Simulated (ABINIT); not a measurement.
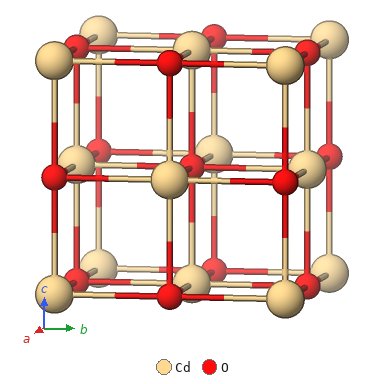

System: CdO, space group Fm-3m (No. 225). The picture shows the conventional cell.

Structure:
```
Cd O
1.0
     0.00000    2.34950    2.34950
     2.34950    0.00000    2.34950
     2.34950    2.34950    0.00000
Cd O
1 1
Cartesian
  0.0000 0.0000 0.0000
  2.3495 2.3495 2.3495
```

Method: plane-wave DFT, no spin polarisation; energies at scaled volumes of the given cell, shape and fractions fixed, counted from the fit's minimum, third-order Birch-Murnaghan fit (ABINIT 10.8.3). Level: PBE.

k mesh 8×8×8; occupations Fermi–Dirac; smearing width 0.05 eV; potentials PseudoDojo NC SR PBE v0.5 standard; wave cutoff 1388 eV.

Describe the result: the energy and pressure against volume. The volume takes the values 12.19, 12.45, 12.71, 12.97, 13.23, 13.49, 13.75 Å³/atom.

A third-order Birch–Murnaghan fit gives V0 = 13.55 Å³/atom, B0 = 126 GPa and B′ = 4.8. The energy is 65.22 meV/atom at volume 12.19 Å³/atom and 1.14 meV/atom at 13.75 Å³/atom; the lowest computed point is at volume 13.49 Å³/atom (0.10 meV/atom). The pressure falls from 16.98 GPa at volume 12.19 Å³/atom to −1.86 GPa at 13.75 Å³/atom, and changes sign near 13.54 Å³/atom.

| volume (Å³/atom) | energy (meV/atom) | pressure (GPa) |
| --- | --- | --- |
| 12.19 | 65.22 | 16.98 |
| 12.45 | 40.96 | 12.91 |
| 12.71 | 22.93 | 9.26 |
| 12.97 | 10.50 | 6.00 |
| 13.23 | 3.06 | 3.09 |
| 13.49 | 0.10 | 0.47 |
| 13.75 | 1.14 | −1.86 |

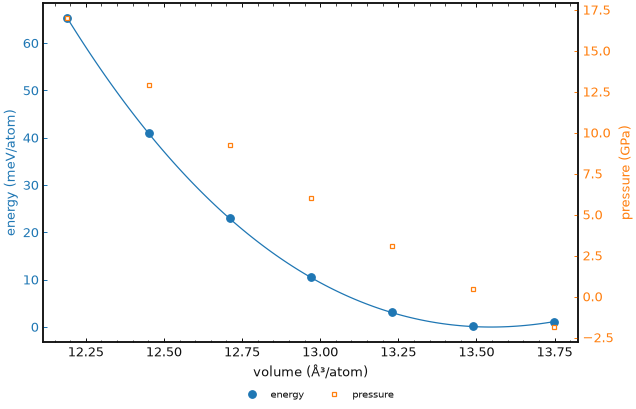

Caveats: pressures at fixed basis lie under the slope of the energies.

Cost: the PBE equation of state behind this (2 atoms in its input) needed 5.6 min (wall time) on one thread of Arm Neoverse V1. The command was `abinit run.abi > log 2>&1`. The host was shared with other jobs, which can slow a run.
